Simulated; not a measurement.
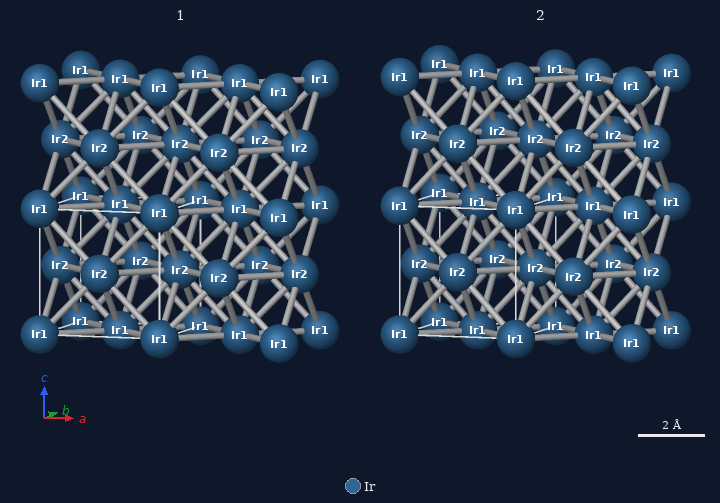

Two geometries of crystalline Ir (set up in Fm-3m): one is the relaxed structure, the other was perturbed away from it. The picture is a ball-and-stick view of the conventional cell (2 times the calculation's cell), repeated 2 × 1 × 2 with one cell outlined, seen slightly off an axis. Lengths and directions refer to the drawn axes.

Computed with an electronic-structure code, DFT r2SCAN, scalar-relativistic, plane waves, PAW. (plane-wave cutoff 500 eV; k-point mesh 20 × 20 × 14; occupations gaussian; smearing width 0.1 eV; no spin polarisation)

Question: Which is the distorted one, and what does the distortion cost?

Answer: Structure 2 is the perturbed one. Biaxial strain in the a–b plane, −3.0 %, is applied. The c axis and the atoms are relaxed. Cell: a = b 3.844 → 3.729 Å (−3.0 %), c 3.844 → 3.938 Å (+2.4 %). Volume −3.6 %. No atom moves by more than 0.005 Å relative to the cell. Near-neighbour distances before and after: Ir–Ir 2.718 → 2.637 to 2.712 Å. The space group (tolerance 0.01 Å) goes from Fm-3m (No. 225) to I4/mmm (No. 139). Energy change: +60.6 meV per atom. Pressure: 0.0 GPa before, 16.0 GPa after. The principal stresses (compression positive) are 0.0 GPa along c and 24.0 GPa across it.

Wall time of the runs with 2 atoms in the input, where recorded: r2SCAN single point, 27 s on one thread of Intel Xeon Platinum 8259CL (Skylake/Cascade Lake); r2SCAN cell relaxation, 2.4 min on one thread of Intel Xeon Platinum 8488C (Sapphire Rapids). This isn't a like-for-like benchmark. The hosts were shared with other jobs. The program was a development build.
